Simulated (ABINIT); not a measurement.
# Al2O3: geometry relaxation (part 1 of 4)

- system: Al2O3 (P-3m1, 5 atoms in the cell)
- method: Kohn-Sham DFT of a periodic cell, r2SCAN, JTH PAW PBE v2.0, no spin polarisation (ABINIT 10.8.3)

The structure derives from a Materials Project entry.

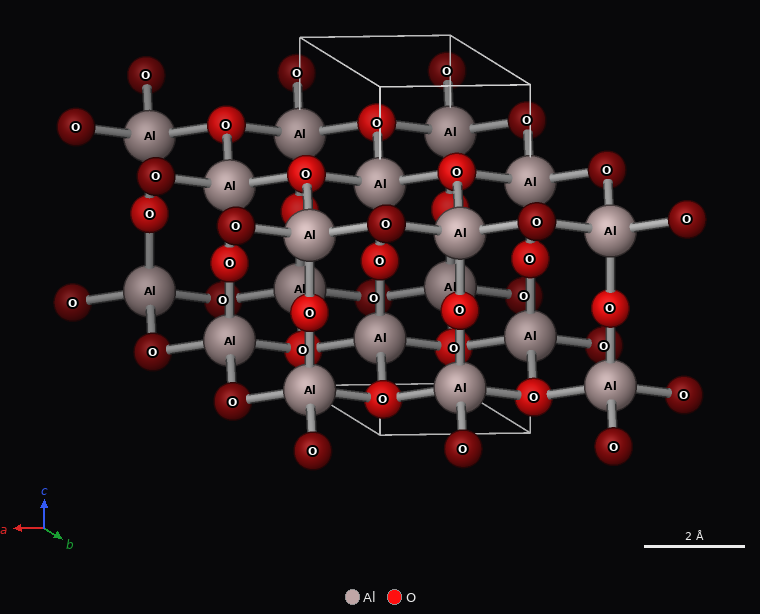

**Figure 1.** The structure as given in the input (ball-and-stick view of the cell of the calculation, repeated 2 × 2 × 1, seen at an oblique angle; neighbours outside the cell are drawn fainter). Near neighbours in the crystal (not all of them lie inside the picture): Al has 4 O at 1.68 to 1.84 Å; O has 2 Al at 1.68 Å; O has 3 Al at 1.84 Å.

### Input
```
# Pseudopotentials
pp_dirpath "./"
pseudos "Al.GGA_PBE-JTH.xml, O.GGA_PBE-JTH.xml"

# Structure
acell 3*1.0
rprim
     5.7022155940     0.0000000000     0.0000000000
    -2.8511077970     4.9382635623     0.0000000000
     0.0000000000     0.0000000000    14.3139875379
ntypat 2
znucl 13 8
natom 5
typat 1 1 2 2 2
xred
     0.0000000000     0.0000000000     0.7220490000
     0.0000000000     0.0000000000     0.2779510000
     0.0000000000     0.0000000000     0.5000000000
     0.6666666667     0.3333333333     0.8005460000
     0.3333333333     0.6666666667     0.1994540000
chkprim 0
chksymtnons 0
tolsym 1.0e-6

# Plane-wave basis
ecut 28.0
pawecutdg 50.0
pawovlp -1

# k points
kptopt 1
ngkpt 7 7 3
nshiftk 1
shiftk 0.0 0.0 0.0

# Exchange and correlation
ixc -497498
usekden 1
pawxcdev 0

# Bands and occupations
nband 16
occopt 3
tsmear 0.00183747

# SCF cycle
nstep 100
tolvrs 1.0e-7

# Output
iomode 3
prtwf 0
prtden 0
prteig 0
prtebands 0
prtvol 2

# Relaxation
ionmov 2
ntime 60
tolmxf 0.0005
optcell 2
dilatmx 1.08
ecutsm 0.5
```

Machine: 4 threads of Arm Neoverse V1, 24 GiB of memory available, shared host.

Launched with:
```bash
mpirun --bind-to none -np 4 abinit run.abi > log 2>&1
```

### What the program printed
```
.Version 10.8.3 of ABINIT
 Symmetries : space group P-3 m 1 (#164); Bravais hP (primitive hexag.)
================================================================================
 Values of the parameters that define the memory need of the present run
     intxc =       0    ionmov =       2      iscf =      17    lmnmax =       8
     lnmax =       4     mgfft =      75  mpssoang =       2    mqgrid =    4921
     natom =       5  nloc_mem =       2    nspden =       1   nspinor =       1
    nsppol =       1      nsym =      12    n1xccc =       1    ntypat =       2
    occopt =       3   xclevel =       2
       mpw =        3625          nfft =       67500          nkpt =          20
Pmy_natom=         2
 PAW method is used; the additional fine FFT grid is defined by:
   mgfftf=       100    nfftf =    160000
================================================================================
================================================================================

--------------------------------------------------------------------------------
------------- Echo of variables that govern the present computation ------------
--------------------------------------------------------------------------------
 -outvars: echo values of preprocessed input variables --------
            acell      1.0000000000E+00  1.0000000000E+00  1.0000000000E+00 Bohr
              amu      2.69815390E+01  1.59994000E+01
          chkprim           0
      chksymtnons           0
          dilatmx      1.08000000E+00
             ecut      2.80000000E+01 Hartree
           ecutsm      5.00000000E-01 Hartree
           ionmov           2
              ixc     -497498
         kptrlatt        7    0    0      0    7    0      0    0    3
          kptrlen      3.99155092E+01
            natom           5
            nband          16
            ngfft          30      30      75
          ngfftdg          40      40     100
             nkpt          20
            nstep         100
             nsym          12
            ntime          60
           ntypat           2
           occopt           3
          optcell           2
        pawecutdg      5.00000000E+01 Hartree
          pawovlp     -1.0000000000E+00
         pawxcdev           0
           prtden           0
        prtebands           0
           prteig           0
          prtkden           1
           prtvol           2
            prtwf           0
            rprim      5.7022155940E+00  0.0000000000E+00  0.0000000000E+00
                      -2.8511077970E+00  4.9382635623E+00  0.0000000000E+00
                       0.0000000000E+00  0.0000000000E+00  1.4313987538E+01
          spgroup         164
           tolmxf      5.00000000E-04
           tolsym      1.00000000E-06
           tolvrs      1.00000000E-07
           tsmear      1.83747000E-03 Hartree
            typat      1  1  2  2  2
          usekden           1
           useylm           1
           xangst      0.0000000000E+00  0.0000000000E+00  5.4692583470E+00
                       0.0000000000E+00  0.0000000000E+00  2.1053776500E+00
                       0.0000000000E+00  0.0000000000E+00  3.7873179985E+00
                       1.5087412710E+00  8.7107217894E-01  6.0638445489E+00
                       4.4171326906E-17  1.7421443579E+00  1.5107914482E+00
            xcart      0.0000000000E+00  0.0000000000E+00  1.0335400388E+01
                       0.0000000000E+00  0.0000000000E+00  3.9785871501E+00
                       0.0000000000E+00  0.0000000000E+00  7.1569937689E+00
                       2.8511077970E+00  1.6460878541E+00  1.1459005468E+01
                       8.3471710470E-17  3.2921757082E+00  2.8549820704E+00
             xred      0.0000000000E+00  0.0000000000E+00  7.2204900000E-01
                       0.0000000000E+00  0.0000000000E+00  2.7795100000E-01
                       0.0000000000E+00  0.0000000000E+00  5.0000000000E-01
                       6.6666666667E-01  3.3333333333E-01  8.0054600000E-01
                       3.3333333333E-01  6.6666666667E-01  1.9945400000E-01
            znucl       13.00000    8.00000

================================================================================

 chkinp: Checking input parameters for consistency.

================================================================================
== DATASET  1 ==================================================================

--- !DatasetInfo
iteration_state: {dtset: 1, }
dimensions: {natom: 5, nkpt: 20, mband: 16, nsppol: 1, nspinor: 1, nspden: 1, mpw: 3625, }
cutoff_energies: {ecut:  28.0, pawecutdg:  50.0, }
electrons: {nelect:   2.40000000E+01, charge:   0.00000000E+00, occopt:   3.00000000E+00, tsmear:   1.83747000E-03, }
meta: {optdriver: 0, ionmov: 2, optcell: 2, iscf: 17, paral_kgb: 0, }
...

 Real(R)+Recip(G) space primitive vectors, cartesian coordinates (Bohr,Bohr^-1):
 R(1)=  5.7022156  0.0000000  0.0000000  G(1)=  0.1753704  0.1012502  0.0000000
 R(2)= -2.8511078  4.9382636  0.0000000  G(2)=  0.0000000  0.2025003  0.0000000
 R(3)=  0.0000000  0.0000000 14.3139875  G(3)=  0.0000000  0.0000000  0.0698617
 Unit cell volume ucvol=  4.0306820E+02 bohr^3
 Angles (23,13,12)=  9.00000000E+01  9.00000000E+01  1.20000000E+02 degrees

 Coarse grid specifications (used for wave-functions):

 getcut: wavevector=  0.0000  0.0000  0.0000  ngfft=  30  30  75
         ecut(hartree)=     32.659   => boxcut(ratio)=   2.00957

 Fine grid specifications (used for densities):

 getcut: wavevector=  0.0000  0.0000  0.0000  ngfft=  40  40 100
         ecut(hartree)=     58.320   => boxcut(ratio)=   2.03220

--- Pseudopotential description ------------------------------------------------
- pspini: atom type   1  psp file is ./Al.GGA_PBE-JTH.xml
 Pseudopotential format is: paw10
 basis_size (lnmax)=  4 (lmn_size=  8), orbitals=   0   0   1   1
 Spheres core radius: rc_sph= 1.90363307
 Shapefunction is SIN type: shapef(r)=[sin(pi*r/rshp)/(pi*r/rshp)]**2
 Radius for shape functions =  1.60786206
 Compensation charge density is not taken into account in XC energy/potential

- pspini: atom type   2  psp file is ./O.GGA_PBE-JTH.xml
 Pseudopotential format is: paw10
 basis_size (lnmax)=  4 (lmn_size=  8), orbitals=   0   0   1   1
 Spheres core radius: rc_sph= 1.41465230
 Shapefunction is SIN type: shapef(r)=[sin(pi*r/rshp)/(pi*r/rshp)]**2
 Radius for shape functions =  1.20231231
 Compensation charge density is not taken into account in XC energy/potential

   1.55314922E+02                                ecore*ucvol(ha*bohr**3)
--------------------------------------------------------------------------------

================================================================================

=== [ionmov= 2] Broyden-Fletcher-Goldfarb-Shanno method (forces)
================================================================================

--- Iteration: ( 1/60) Internal Cycle: (1/1)
--------------------------------------------------------------------------------

---SELF-CONSISTENT-FIELD CONVERGENCE--------------------------------------------

--- !BeginCycle
iteration_state: {dtset: 1, itime: 1, icycle: 1, }
solver: {iscf: 17, nstep: 100, nline: 4, wfoptalg: 10, }
tolerances: {tolvrs: 1.00E-07, }
...

     iter   Etot(hartree)      deltaE(h)  residm     nres2
 ETOT  1  -49.324842322628    -4.932E+01 4.859E-02 8.992E+01
 ETOT  2  -48.857134773772     4.677E-01 9.266E-03 2.636E+01
 ETOT  3  -48.851501194919     5.634E-03 1.596E-03 2.846E+00
 ETOT  4  -48.851521856576    -2.066E-05 1.267E-03 8.835E-02
 ETOT  5  -48.851184839663     3.370E-04 7.195E-04 2.783E-02
 ETOT  6  -48.851030301245     1.545E-04 3.996E-04 1.307E-02
 ETOT  7  -48.850837392702     1.929E-04 4.367E-04 2.676E-03
 ETOT  8  -48.850820280092     1.711E-05 1.241E-04 2.731E-03
 ETOT  9  -48.850798005091     2.228E-05 3.770E-04 1.354E-04
 ETOT 10  -48.850799127551    -1.122E-06 8.935E-05 1.063E-04
 ETOT 11  -48.850799065576     6.198E-08 1.682E-04 3.903E-05
 ETOT 12  -48.850799015903     4.967E-08 3.053E-05 1.822E-06
 ETOT 13  -48.850799013186     2.717E-09 5.870E-05 3.371E-08

 At SCF step   13       nres2   =  3.37E-08 < tolvrs=  1.00E-07 =>converged.

Result for kinetic energy density :

--------------------------------------------------------------------------------
 Total kinetic energy density [Ha/Bohr^3]
)     Maximum=    2.8649E+00  at reduced coord.    0.0000    0.0000    0.5000
)     Minimum=    8.7662E-04  at reduced coord.    0.0000    0.0000    0.0000
   Integrated=    2.5058E+01
--------------------------------------------------------------------------------

 Cartesian components of stress tensor (hartree/bohr^3)
  sigma(1 1)=  1.75967116E-04  sigma(3 2)=  0.00000000E+00
  sigma(2 2)=  1.75967116E-04  sigma(3 1)=  0.00000000E+00
  sigma(3 3)=  1.95681386E-04  sigma(2 1)=  0.00000000E+00

--- !ResultsGS
iteration_state: {dtset: 1, itime: 1, icycle: 1, }
comment   : Summary of ground state results
lattice_vectors:
- [  5.7022156,   0.0000000,   0.0000000, ]
- [ -2.8511078,   4.9382636,   0.0000000, ]
- [  0.0000000,   0.0000000,  14.3139875, ]
lattice_lengths: [   5.70222,    5.70222,   14.31399, ]
lattice_angles: [ 90.000,  90.000, 120.000, ] # degrees, (23, 13, 12)
lattice_volume:   4.0306820E+02
convergence: {deltae:  2.717E-09, res2:  3.371E-08, residm:  5.870E-05, diffor: null, }
etotal    :  -4.88507990E+01
entropy   :   0.00000000E+00
fermie    :   2.05477342E-01
cartesian_stress_tensor: # hartree/bohr^3
- [  1.75967116E-04,   0.00000000E+00,   0.00000000E+00, ]
- [  0.00000000E+00,   1.75967116E-04,   0.00000000E+00, ]
- [  0.00000000E+00,   0.00000000E+00,   1.95681386E-04, ]
pressure_GPa:  -5.3705E+00
xred      :
- [  0.0000E+00,   0.0000E+00,   7.2205E-01, Al]
- [  0.0000E+00,   0.0000E+00,   2.7795E-01, Al]
- [  0.0000E+00,   0.0000E+00,   5.0000E-01,  O]
- [  6.6667E-01,   3.3333E-01,   8.0055E-01,  O]
- [  3.3333E-01,   6.6667E-01,   1.9945E-01,  O]
cartesian_forces: # hartree/bohr
- [ -3.39991452E-28,  -6.32503393E-28,  -2.94416619E-03, ]
- [  4.15545108E-28,   6.76124317E-28,   2.94416619E-03, ]
- [  3.77768280E-29,   2.18104618E-29,  -0.00000000E+00, ]
- [ -3.39991452E-28,   2.39915080E-28,  -7.35631754E-03, ]
- [  2.26660968E-28,  -3.05346466E-28,   7.35631754E-03, ]
force_length_stats: {min:   4.36209237E-29, max:   7.35631754E-03, mean:   4.12019349E-03, }
...

 Integrated electronic density in atomic spheres:
 ------------------------------------------------
 Atom  Sphere_radius  Integrated_density
    1        1.90363          0.90575755
    2        1.90363          0.90575755
    3        1.41465          4.69653716
    4        1.41465          4.65347928
    5        1.41465          4.65347928

---OUTPUT-----------------------------------------------------------------------

 Cartesian coordinates (xcart) [bohr]
  0.00000000000000E+00  0.00000000000000E+00  1.03354003877532E+01
  0.00000000000000E+00  0.00000000000000E+00  3.97858715014684E+00
  0.00000000000000E+00  0.00000000000000E+00  7.15699376895000E+00
  2.85110779700000E+00  1.64608785410000E+00  1.14590054675157E+01
  8.34717104695552E-17  3.29217570820000E+00  2.85498207038431E+00
 Reduced coordinates (xred)
  0.00000000000000E+00  0.00000000000000E+00  7.22049000000000E-01
  0.00000000000000E+00  0.00000000000000E+00  2.77951000000000E-01
  0.00000000000000E+00  0.00000000000000E+00  5.00000000000000E-01
  6.66666666666667E-01  3.33333333333333E-01  8.00546000000000E-01
  3.33333333333333E-01  6.66666666666667E-01  1.99454000000000E-01
 Cartesian forces (fcart) [Ha/bohr]; max,rms= 7.35632E-03 2.89329E-03 (free atoms)
 -3.39991452219223E-28 -6.32503393035655E-28 -2.94416618602113E-03
  4.15545108267939E-28  6.76124316693286E-28  2.94416618602113E-03
  3.77768280243581E-29  2.18104618288157E-29 -0.00000000000000E+00
 -3.39991452219223E-28  2.39915080116972E-28 -7.35631753851817E-03
  2.26660968146149E-28 -3.05346465603419E-28  7.35631753851817E-03
 Gradient of E wrt nuclear positions in reduced coordinates (gred)
  1.93870456067116E-27  2.15411617852351E-27  4.21427580962130E-02
 -2.36952779637586E-27 -2.15411617852351E-27 -4.21427580962130E-02
 -2.15411617852351E-28 -4.13918968327264E-45 -0.00000000000000E+00
  1.93870456067116E-27 -2.15411617852351E-27  1.05298237571184E-01
 -1.29246970711411E-27  2.15411617852351E-27 -1.05298237571184E-01
 Scale of Primitive Cell (acell) [bohr]
  1.00000000000000E+00  1.00000000000000E+00  1.00000000000000E+00
 Real space primitive translations (rprimd) [bohr]
  5.70221559400000E+00  0.00000000000000E+00  0.00000000000000E+00
 -2.85110779700000E+00  4.93826356230000E+00  0.00000000000000E+00
  0.00000000000000E+00  0.00000000000000E+00  1.43139875379000E+01
 Unitary Cell Volume (ucvol) [Bohr^3]=  4.03068197626951E+02
 Angles (23,13,12)= [degrees]
  9.00000000000000E+01  9.00000000000000E+01  1.19999999999798E+02
 Lengths [Bohr]
  5.70221559400000E+00  5.70221559403484E+00  1.43139875379000E+01
 Stress tensor in cartesian coordinates (strten) [Ha/bohr^3]
  1.75967115815849E-04  0.00000000000000E+00  0.00000000000000E+00
  0.00000000000000E+00  1.75967115797406E-04  0.00000000000000E+00
  0.00000000000000E+00  0.00000000000000E+00  1.95681385755519E-04
 Total energy (etotal) [Ha]= -4.88507990131859E+01

--- Iteration: ( 2/60) Internal Cycle: (1/1)
--------------------------------------------------------------------------------

---SELF-CONSISTENT-FIELD CONVERGENCE--------------------------------------------

--- !BeginCycle
iteration_state: {dtset: 1, itime: 2, icycle: 1, }
solver: {iscf: 17, nstep: 100, nline: 4, wfoptalg: 10, }
tolerances: {tolvrs: 1.00E-07, }
...

     iter   Etot(hartree)      deltaE(h)  residm     nres2
 ETOT  1  -48.857398474213    -4.886E+01 1.047E+02 2.550E+00
 ETOT  2  -48.853170726685     4.228E-03 5.951E-05 1.120E+00
 ETOT  3  -48.851999888623     1.171E-03 2.450E-05 6.462E-02
 ETOT  4  -48.851859392401     1.405E-04 3.551E-05 6.712E-03
 ETOT  5  -48.851807571709     5.182E-05 5.309E-06 2.686E-03
 ETOT  6  -48.851775894860     3.168E-05 3.682E-06 8.688E-04
 ETOT  7  -48.851765612141     1.028E-05 7.436E-06 3.417E-04
 ETOT  8  -48.851760867373     4.745E-06 1.050E-06 6.752E-05
 ETOT  9  -48.851760776314     9.106E-08 7.257E-07 9.813E-06
 ETOT 10  -48.851760824769    -4.846E-08 1.306E-07 1.679E-05
 ETOT 11  -48.851760831499    -6.730E-09 1.018E-07 3.701E-06
 ETOT 12  -48.851760808385     2.311E-08 6.045E-08 4.226E-06
 ETOT 13  -48.851760805865     2.520E-09 8.085E-08 8.575E-08

 At SCF step   13       nres2   =  8.57E-08 < tolvrs=  1.00E-07 =>converged.

Result for kinetic energy density :

--------------------------------------------------------------------------------
 Total kinetic energy density [Ha/Bohr^3]
)     Maximum=    2.8713E+00  at reduced coord.    0.0000    0.0000    0.5000
)     Minimum=    9.0542E-04  at reduced coord.    0.0000    0.0000    0.0000
   Integrated=    2.5123E+01
--------------------------------------------------------------------------------

 Cartesian components of stress tensor (hartree/bohr^3)
  sigma(1 1)=  9.25214135E-05  sigma(3 2)=  0.00000000E+00
  sigma(2 2)=  9.25214135E-05  sigma(3 1)=  0.00000000E+00
  sigma(3 3)=  6.01207654E-05  sigma(2 1)=  0.00000000E+00
```

Run time: the r2SCAN cell relaxation behind this (5 atoms in its input) took 3.2 min of wall time on 4 MPI ranks of Arm Neoverse V1. The machine was shared, so the time is rough.
